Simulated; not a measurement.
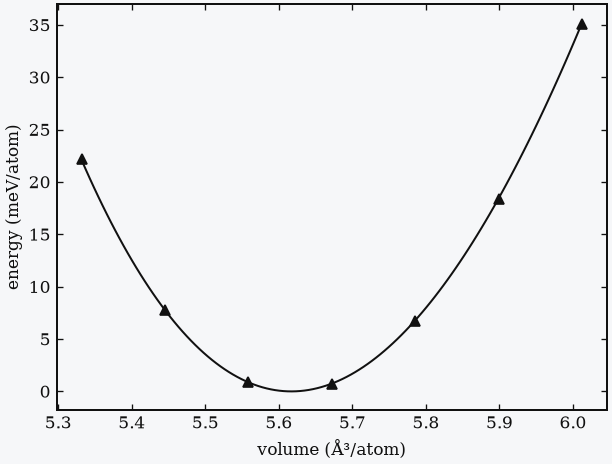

The plot gives the computed energy against volume for C, space group P6_3/mmc (No. 194).

Structure:
```xyz
8
Lattice="2.5221 0.0000 0.0000 -1.2611 2.1842 0.0000 0.0000 0.0000 8.2371" Properties=species:S:1:pos:R:3 pbc="T T T"
C     1.2611    0.7281    6.9501
C     0.0000    1.4561    2.8315
C     1.2611    0.7281    5.4056
C     0.0000    1.4561    1.2870
C     0.0000    0.0000    7.4649
C     0.0000    0.0000    3.3463
C     0.0000    0.0000    4.8908
C     0.0000    0.0000    0.7722
```

Computed with an electronic-structure code: all-electron LAPW DFT, no spin polarisation; energies at scaled volumes of the given cell, shape and fractions fixed, counted from the fit's minimum, third-order Birch-Murnaghan fit. Level: PBEsol.

- k mesh: 12×12×4
- occupations: Fermi–Dirac
- smearing width: 0.05 eV
- potentials: all electron LAPW, scalar relativistic
- program settings: basis error eV/atom 0.001

From this curve and the settings, what does the calculation give for the pressure at the same points?

The pressure falls from 25.90 GPa at volume 5.3317 Å³/atom to −27.03 GPa at 6.0124 Å³/atom, and changes sign near 5.62 Å³/atom.

| volume (Å³/atom) | pressure (GPa) |
| --- | --- |
| 5.3317 | 25.90 |
| 5.4452 | 14.87 |
| 5.5586 | 4.84 |
| 5.6720 | −4.29 |
| 5.7855 | −12.59 |
| 5.8989 | −20.15 |
| 6.0124 | −27.03 |

Caveats: the atomic fractions, and in a volume scan the shape, are frozen while scaling, which makes layered, chain and framework solids too stiff.

Cost: the PBEsol equation of state behind this (8 atoms in its input) took 35 s of wall time on 4 threads of Intel Xeon 6975P-C (Granite Rapids). The host was shared, so the time is rough. The program was a development build.
